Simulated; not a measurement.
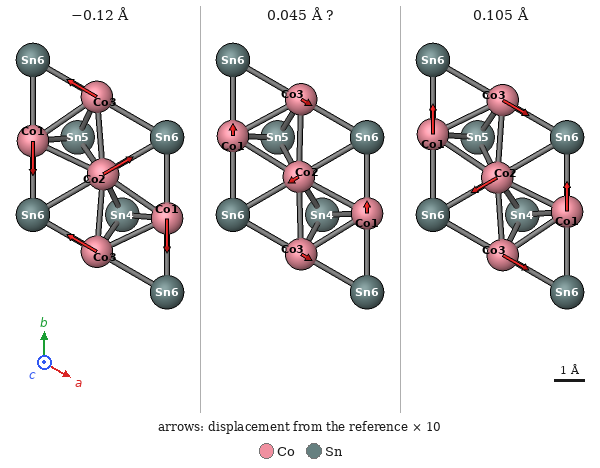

A crystal of CoSn (P6/mmm): a normal mode at the zone centre is frozen in with the cell fixed, the amplitude being the largest displacement of an atom. A ball-and-stick model of the cell of the calculation, repeated 1 × 1 × 2 with one cell outlined, seen along the c axis. Red arrows: displacements from the reference.

Method: DFT PBEsol, scalar-relativistic, plane waves, PAW. Set-up: plane-wave cutoff 420 eV; k-point mesh 12 × 12 × 12; occupations gaussian; smearing width 0.15 eV; no spin polarisation. Energies (free energies at the smearing named) are counted from the relaxed crystal.

```csv
largest displacement (Å),E − E(ref) (meV/cell)
−0.120,50.6
−0.060,9.2
0.000,0.0
0.015,0.5
0.030,2.1
0.045,?
0.075,15.4
0.090,23.9
0.105,35.5
```

### One row is withheld. What is its energy?

A straight line between the two neighbours gives 6.5 meV/cell. A cubic through the four nearest rows (0.015, 0.030, 0.075, 0.090) gives, with Lagrange weights, (−0.3000)(0.5) + (1.0000)(2.1) + (0.5000)(15.4) + (−0.2000)(23.9) = 4.9 meV/cell. The calculation gives 4.9 meV/cell, so the cubic is right to the digits shown and the straight line 1.6 meV/cell too high, as the curve bends upwards here.

The whole profile:

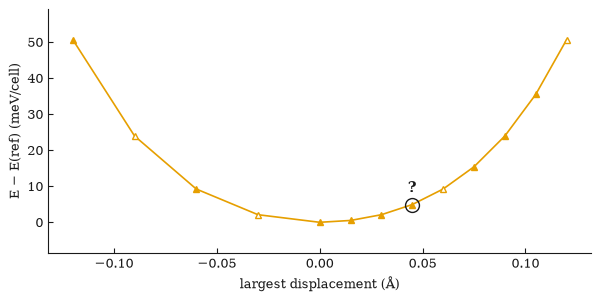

Limits of the set-up: an element that often carries a moment was run without spin polarisation.

Wall times, where recorded: PBEsol single point (9 runs, 6 atoms), 22 to 57 s each on 1 to 2 threads; PBEsol phonon run, 7.8 min on 2 threads. They ran on Intel Xeon 6975P-C (Granite Rapids) or Intel Xeon Platinum 8375C (Ice Lake). The times give a sense of scale, and aren't a controlled comparison. The hosts were shared, so the times are rough. The program was a development build.
